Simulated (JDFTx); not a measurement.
# Sb (P2_1/m) in JDFTx: reference runs

How does Sb come out in PBE? The cell is run as given.

All numbers are computed with JDFTx 1.7.0 (patched build); they aren't measurements. Logs are shortened: lines on timing, memory, paths and dates and some standing lists are left out, and cuts for length are marked. The log counts tension as positive stress, the text compression.

## Step 1: The structure

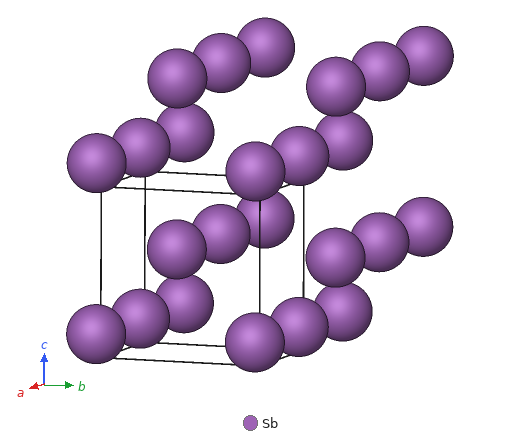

The structure, seen slightly off an axis (antimony purple).

This isn't the form of Sb at room conditions, which is rhombohedral.

## Step 2: Single point, PBE

Contents of Sb.in:

```
lattice \
    5.9004846310     0.0000000000    -0.0735386921 \
    0.0000000000     8.2156183419     0.0000000000 \
    0.0000000000     0.0000000000     8.3258536256
coords-type Lattice
ion Sb     0.0113890000     0.2500000000     0.2411660000 1
ion Sb     0.9886110000     0.7500000000     0.7588340000 1

ion-species pseudo/Sb.upf
elec-cutoff 40 320
elec-ex-corr gga-PBE
kpoint-folding 9 6 6
elec-smearing Fermi 0.0018374661
elec-n-bands 22
electronic-SCF nIterations 100 energyDiffThreshold 1e-09
electronic-minimize nIterations 30 energyDiffThreshold 1e-7
converge-empty-states yes
forces-output-coords Cartesian

dump-name run.$VAR
dump End Ecomponents EigStats BandEigs Kpoints Forces Stress
```

Potentials or basis: PseudoDojo-SR-PBE-0.5-standard with smoothed tails.

The run is started by

```sh
$ jdftx -c 1 -i Sb.in -o Sb.out
```

Output:

```text
*************** JDFTx 1.7.0 (patched build) ***************

Input parsed successfully to the following command list (including defaults):
[... the input with its defaults ...]

---------- Setting up symmetries ----------

Found 4 point-group symmetries of the bravais lattice
Found 4 space-group symmetries with basis
Applied RMS atom displacement 0 bohrs to make symmetries exact.

---------- Initializing the Grid ----------
R =
[      5.90048            0   -0.0735387  ]
[            0      8.21562            0  ]
[            0            0      8.32585  ]
unit cell volume = 403.605
G =
[    1.06486         -0 0.00940544  ]
[          0   0.764785         -0  ]
[          0          0    0.75466  ]
Minimum fftbox size, Smin = [  48  68  68  ]
Chosen fftbox size, S = [  48  70  70  ]

---------- Initializing tighter grid for wavefunction operations ----------
R =
[      5.90048            0   -0.0735387  ]
[            0      8.21562            0  ]
[            0            0      8.32585  ]
unit cell volume = 403.605
G =
[    1.06486         -0 0.00940544  ]
[          0   0.764785         -0  ]
[          0          0    0.75466  ]
Minimum fftbox size, Smin = [  36  48  48  ]
Chosen fftbox size, S = [  36  48  48  ]

---------- Exchange Correlation functional ----------
Initalized PBE GGA exchange.
Initalized PBE GGA correlation.

---------- Setting up pseudopotentials ----------
Width of ionic core gaussian charges (only for fluid interactions / plotting) set to 0

Reading pseudopotential file 'pseudo/Sb.upf':
  'Sb' pseudopotential, 'PBE' functional
  Generated using ONCVPSP code by D. R. Hamann
  15 valence electrons, 3 orbitals, 6 projectors, 1001 radial grid points, with lMax = 2
    4D    l: 2   occupation: 10.0   eigenvalue: -1.231384
    5S    l: 0   occupation:  2.0   eigenvalue: -0.471527
    5P    l: 1   occupation:  3.0   eigenvalue: -0.177427
  Core radius for overlap checks: 2.05 bohrs.

Initialized 1 species with 2 total atoms.

Folded 1 k-points by 9x6x6 to 324 k-points.

---------- Setting up k-points, bands, fillings ----------
Reduced to 112 k-points under symmetry.
Computing the number of bands and number of electrons
Calculating initial fillings.
nElectrons:  30.000000   nBands: 22   nStates: 112

----- Setting up reduced wavefunction bases (one per k-point) -----
average nbasis = 4877.015 , ideal nbasis = 4876.865

---------- Setting up ewald sum ----------
Optimum gaussian width for ewald sums = 2.626580 bohr.
Real space sum over 1287 unit cells with max indices [  6  5  4  ]
Reciprocal space sum over 1859 terms with max indices [  5  6  6  ]

---------- Allocating electronic variables ----------
Initializing wave functions:  linear combination of atomic orbitals
Note: number of bands (22) exceeds available atomic orbitals (18)
Sb pseudo-atom occupations:   s ( 2 )  p ( 3 )  d ( 10 )
	FillingsUpdate:  mu: +0.398455045  nElectrons: 30.000000
LCAOMinimize: Iter:   0  F: -160.6477030553126326  |grad|_K:  4.922e-05  alpha:  1.000e+00
	FillingsUpdate:  mu: +0.398491660  nElectrons: 30.000000
LCAOMinimize: Iter:   1  F: -160.6477418581628740  |grad|_K:  3.613e-06  alpha:  5.904e-01  linmin: -5.475e-04  cgtest:  6.240e-03
	FillingsUpdate:  mu: +0.398501717  nElectrons: 30.000000
LCAOMinimize: Iter:   2  F: -160.6477421713457545  |grad|_K:  4.592e-07  alpha:  8.849e-01  linmin: -1.102e-04  cgtest: -8.901e-04
	FillingsUpdate:  mu: +0.398502289  nElectrons: 30.000000
LCAOMinimize: Iter:   3  F: -160.6477421761709650  |grad|_K:  2.896e-08  alpha:  8.441e-01  linmin:  3.782e-04  cgtest: -9.191e-03
LCAOMinimize: Converged (|Delta F|<1.000000e-06 for 2 iters).

-------- Electronic minimization -----------
Will mix electronic density at each iteration.
	FillingsUpdate:  mu: +0.398502289  nElectrons: 30.000000
	FillingsUpdate:  mu: +0.386808000  nElectrons: 30.000000
SCF: Cycle:  0   F: -160.691065662384688   dF: -4.332e-02   |Residual|: 2.436e-02   |deigs|: 1.463e-01
	FillingsUpdate:  mu: +0.386295407  nElectrons: 30.000000
SCF: Cycle:  1   F: -160.691701640334514   dF: -6.360e-04   |Residual|: 1.421e-02   |deigs|: 5.782e-03
	FillingsUpdate:  mu: +0.386048286  nElectrons: 30.000000
SCF: Cycle:  2   F: -160.691777048579382   dF: -7.541e-05   |Residual|: 3.258e-03   |deigs|: 2.371e-03
	FillingsUpdate:  mu: +0.386161598  nElectrons: 30.000000
SCF: Cycle:  3   F: -160.691791073936798   dF: -1.403e-05   |Residual|: 9.296e-04   |deigs|: 4.336e-04
	FillingsUpdate:  mu: +0.386219448  nElectrons: 30.000000
SCF: Cycle:  4   F: -160.691796060456255   dF: -4.987e-06   |Residual|: 3.206e-04   |deigs|: 1.579e-04
	FillingsUpdate:  mu: +0.386238834  nElectrons: 30.000000
SCF: Cycle:  5   F: -160.691799335960127   dF: -3.276e-06   |Residual|: 1.378e-04   |deigs|: 9.402e-05
	FillingsUpdate:  mu: +0.386256635  nElectrons: 30.000000
SCF: Cycle:  6   F: -160.691801251545684   dF: -1.916e-06   |Residual|: 3.013e-05   |deigs|: 4.290e-05
	FillingsUpdate:  mu: +0.386256951  nElectrons: 30.000000
SCF: Cycle:  7   F: -160.691802736450626   dF: -1.485e-06   |Residual|: 1.633e-05   |deigs|: 3.351e-05
	FillingsUpdate:  mu: +0.386256141  nElectrons: 30.000000
SCF: Cycle:  8   F: -160.691803647242665   dF: -9.108e-07   |Residual|: 1.155e-05   |deigs|: 3.244e-05
	FillingsUpdate:  mu: +0.386255877  nElectrons: 30.000000
SCF: Cycle:  9   F: -160.691804197149622   dF: -5.499e-07   |Residual|: 7.517e-06   |deigs|: 3.374e-05
	FillingsUpdate:  mu: +0.386255134  nElectrons: 30.000000
SCF: Cycle: 10   F: -160.691804525053612   dF: -3.279e-07   |Residual|: 2.877e-06   |deigs|: 2.127e-05
	FillingsUpdate:  mu: +0.386255111  nElectrons: 30.000000
SCF: Cycle: 11   F: -160.691804764964445   dF: -2.399e-07   |Residual|: 3.704e-06   |deigs|: 1.839e-05
	FillingsUpdate:  mu: +0.386254924  nElectrons: 30.000000
SCF: Cycle: 12   F: -160.691804928580353   dF: -1.636e-07   |Residual|: 5.464e-06   |deigs|: 1.010e-05
	FillingsUpdate:  mu: +0.386254894  nElectrons: 30.000000
SCF: Cycle: 13   F: -160.691805055354507   dF: -1.268e-07   |Residual|: 1.444e-05   |deigs|: 1.602e-05
	FillingsUpdate:  mu: +0.386254806  nElectrons: 30.000000
SCF: Cycle: 14   F: -160.691805142280515   dF: -8.693e-08   |Residual|: 1.694e-05   |deigs|: 1.302e-05
	FillingsUpdate:  mu: +0.386254707  nElectrons: 30.000000
SCF: Cycle: 15   F: -160.691805208890969   dF: -6.661e-08   |Residual|: 1.809e-05   |deigs|: 1.328e-05
	FillingsUpdate:  mu: +0.386254661  nElectrons: 30.000000
SCF: Cycle: 16   F: -160.691805257203555   dF: -4.831e-08   |Residual|: 2.008e-05   |deigs|: 1.194e-05
	FillingsUpdate:  mu: +0.386254689  nElectrons: 30.000000
SCF: Cycle: 17   F: -160.691805295008066   dF: -3.780e-08   |Residual|: 2.608e-05   |deigs|: 9.914e-06
	FillingsUpdate:  mu: +0.386254568  nElectrons: 30.000000
SCF: Cycle: 18   F: -160.691805323159571   dF: -2.815e-08   |Residual|: 2.201e-05   |deigs|: 6.575e-06
	FillingsUpdate:  mu: +0.386254534  nElectrons: 30.000000
SCF: Cycle: 19   F: -160.691805341481057   dF: -1.832e-08   |Residual|: 2.246e-05   |deigs|: 3.191e-06
	FillingsUpdate:  mu: +0.386254522  nElectrons: 30.000000
SCF: Cycle: 20   F: -160.691805354880046   dF: -1.340e-08   |Residual|: 2.350e-05   |deigs|: 2.756e-06
	FillingsUpdate:  mu: +0.386254456  nElectrons: 30.000000
SCF: Cycle: 21   F: -160.691805366158434   dF: -1.128e-08   |Residual|: 1.921e-05   |deigs|: 2.891e-06
	FillingsUpdate:  mu: +0.386254387  nElectrons: 30.000000
SCF: Cycle: 22   F: -160.691805373320648   dF: -7.162e-09   |Residual|: 1.669e-05   |deigs|: 2.136e-06
	FillingsUpdate:  mu: +0.386254470  nElectrons: 30.000000
SCF: Cycle: 23   F: -160.691805378887040   dF: -5.566e-09   |Residual|: 2.523e-05   |deigs|: 3.077e-06
	FillingsUpdate:  mu: +0.386254428  nElectrons: 30.000000
SCF: Cycle: 24   F: -160.691805382774703   dF: -3.888e-09   |Residual|: 2.417e-05   |deigs|: 1.695e-06
	FillingsUpdate:  mu: +0.386254372  nElectrons: 30.000000
SCF: Cycle: 25   F: -160.691805385797636   dF: -3.023e-09   |Residual|: 2.019e-05   |deigs|: 1.573e-05
	FillingsUpdate:  mu: +0.386254329  nElectrons: 30.000000
SCF: Cycle: 26   F: -160.691805387873330   dF: -2.076e-09   |Residual|: 1.743e-05   |deigs|: 1.423e-05
	FillingsUpdate:  mu: +0.386254370  nElectrons: 30.000000
SCF: Cycle: 27   F: -160.691805389369335   dF: -1.496e-09   |Residual|: 1.792e-05   |deigs|: 6.813e-06
	FillingsUpdate:  mu: +0.386254387  nElectrons: 30.000000
SCF: Cycle: 28   F: -160.691805390490600   dF: -1.121e-09   |Residual|: 1.611e-05   |deigs|: 6.103e-06
	FillingsUpdate:  mu: +0.386254422  nElectrons: 30.000000
SCF: Cycle: 29   F: -160.691805391354848   dF: -8.642e-10   |Residual|: 1.484e-05   |deigs|: 4.972e-06
	FillingsUpdate:  mu: +0.386254482  nElectrons: 30.000000
SCF: Cycle: 30   F: -160.691805392131698   dF: -7.769e-10   |Residual|: 6.043e-06   |deigs|: 9.763e-06
SCF: Converged (|Delta E|<1.000000e-09 for 2 iters).

Setting wave functions to eigenvectors of Hamiltonian
Converging empty states (this may take a while):
EmptyStates: None of the convergence criteria satisfied.
|deigs|: 1.873e-04

# Stress tensor in Cartesian coordinates [Eh/a0^3]:
[ -2.29217e-05            0 -2.69985e-06  ]
[            0  -4.1882e-06            0  ]
[ -2.69985e-06            0 -1.30266e-05  ]

# Ionic positions in lattice coordinates:
ion Sb   0.011389000000000   0.250000000000000   0.241166000000000 1
ion Sb   0.988611000000000   0.750000000000000   0.758834000000000 1

# Forces in Cartesian coordinates:
force Sb  -0.000552380348683   0.000000000000000   0.001058074339368 1
force Sb   0.000552380348683   0.000000000000000  -0.001058074339368 1

# Energy components:
   Eewald =     -108.7994976174957742
       EH =       43.5373607170688786
     Eloc =     -138.7779347109942591
      Enl =      -38.8824862744479631
      Exc =      -45.4794313398936367
 Exc_core =       21.2135931423738597
       KE =      106.4970714927608810
-------------------------------------
     Etot =     -160.6913245906280281
       TS =        0.0004808015036652
-------------------------------------
        F =     -160.6918053921316982

IonicMinimize: Iter:   0  F: -160.691805392131698  |grad|_K:  6.891e-04
IonicMinimize: None of the convergence criteria satisfied after 0 iterations.

#--- Lowdin population analysis ---
# oxidation-state Sb +0.034 +0.034

Dumping 'run.eigStats' ...
	eMin: -0.692533 at state 0 ( [ +0.000000 +0.000000 +0.000000 ] spin 0 )
	HOMO: +0.385910 at state 101 ( [ +0.444444 +0.333333 +0.166667 ] spin 0 )
	mu  : +0.386255
	LUMO: +0.387021 at state 33 ( [ +0.111111 +0.333333 -0.166667 ] spin 0 )
	eMax: +0.857262 at state 109 ( [ +0.444444 +0.500000 +0.500000 ] spin 0 )
	HOMO-LUMO gap: +0.001112
	Optical gap  : +0.020269 at state 67 ( [ +0.333333 +0.000000 +0.500000 ] spin 0 )
WARNING: the last solve of the electrons (or of bands or displaced states from it) ended unconverged.
Done!
```

Run time: 15 min. Hardware: 1 thread of Arm Neoverse V1, shared host; peak memory 0.55 GiB.

Results:

```yaml
Free_energy: -4372.6468 eV
Pressure: 0.4 GPa
Largest_force: 0.061 eV/Å
Band_gap_on_the_k_mesh: none (metal or under the smearing width)
```

Forces in eV/Å, atoms in the order of the input:
```
Sb  -0.028  0.000  0.054
Sb   0.028  0.000 -0.054
```

Stress tensor (GPa, compression positive):
```
0.67 0.00 0.08
0.00 0.12 0.00
0.08 0.00 0.38
```

Caveat: the empty levels aren't tightly converged. The run has no spin-orbit coupling, so splittings on Sb are missing.
